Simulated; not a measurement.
Consider MnAs2O6.

Space group P-31m; not relaxed (largest force 0.4 eV/Å); spin-polarised. Net moment 5.0 μB in the 9-atom cell of the calculation; other magnetic orders weren't tried. The cell comes from a database of computed structures, not from a measurement.

```yaml
crystal:
  lattice:
    - [4.81297, 0.00000, 0.00000]
    - [-2.40649, 4.16816, 0.00000]
    - [0.00000, 0.00000, 4.68151]
  atoms:
    - { symbol: Mn, position: [0.00000, 0.00000, 0.00000] }
    - { symbol: As, position: [0.66667, 0.33333, 0.50000] }
    - { symbol: As, position: [0.33333, 0.66667, 0.50000] }
    - { symbol: O, position: [0.00000, 0.36805, 0.71753] }
    - { symbol: O, position: [0.63195, 0.63195, 0.71753] }
    - { symbol: O, position: [0.36805, 0.00000, 0.71753] }
    - { symbol: O, position: [0.36805, 0.36805, 0.28247] }
    - { symbol: O, position: [0.63195, 0.00000, 0.28247] }
    - { symbol: O, position: [0.00000, 0.63195, 0.28247] }
```

These are results of DFT PBEsol, scalar-relativistic, plane waves, PAW, not measurements.

Question: What makes up the frontier states of this crystal?

Answer: It is gapped, with a Kohn–Sham gap of 0.77 eV on the k-point mesh.
The top of the valence band: Mn 3d (70 %) and O 2p (25 %) by Löwdin projection on a minimal orbital set; in space Mn about 70 %, O about 30 % and As little.
The bottom of the conduction band: As 4s (35 %), O 2s (25 %) and O 2p (25 %) by Löwdin projection on a minimal orbital set; in space O about 70 %, As about 20 % and Mn about 10 %. The two measures disagree here: the projection uses a minimal set of atomic orbitals, while the spatial cells share out diffuse density by volume.

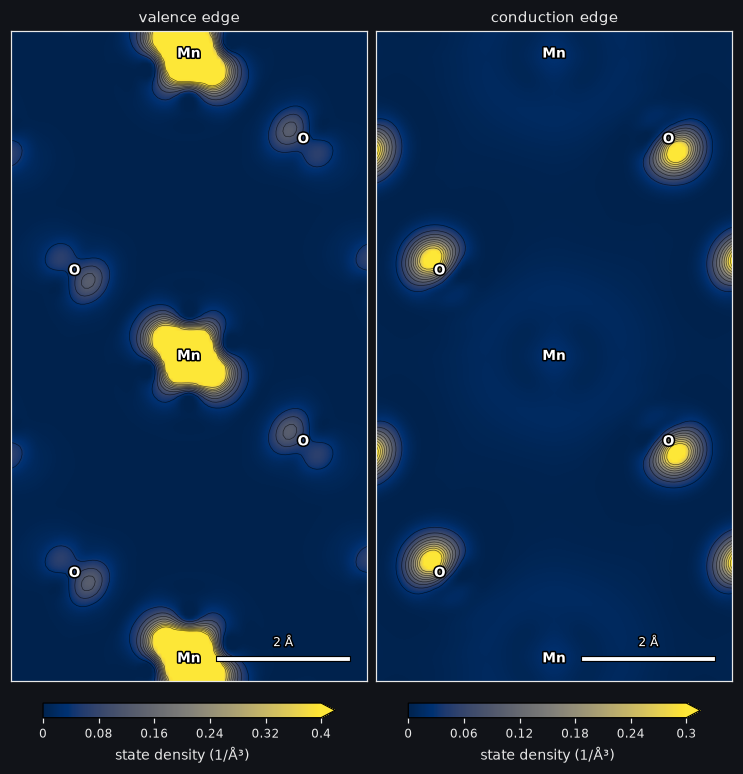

Computed densities of these states (windows −0.6 to 0.0 eV and +0.8 to +1.4 eV about the valence-band maximum) on the (010) plane of the conventional cell.

Core electrons are frozen (PAW), so the fields are smoothed inside the atomic spheres.

Of two timed runs behind this (inputs of 9 atoms), the shorter took 18 s of wall time and the longer 79 s, on 2 threads of Arm Neoverse N1. Launch command: `dft run input.yaml --threads 2 --pin off --max-ram 4096MiB --backend cpu --events-out ev --progress --plain --runs-dir out`. The hosts were shared, and the program was a development build.
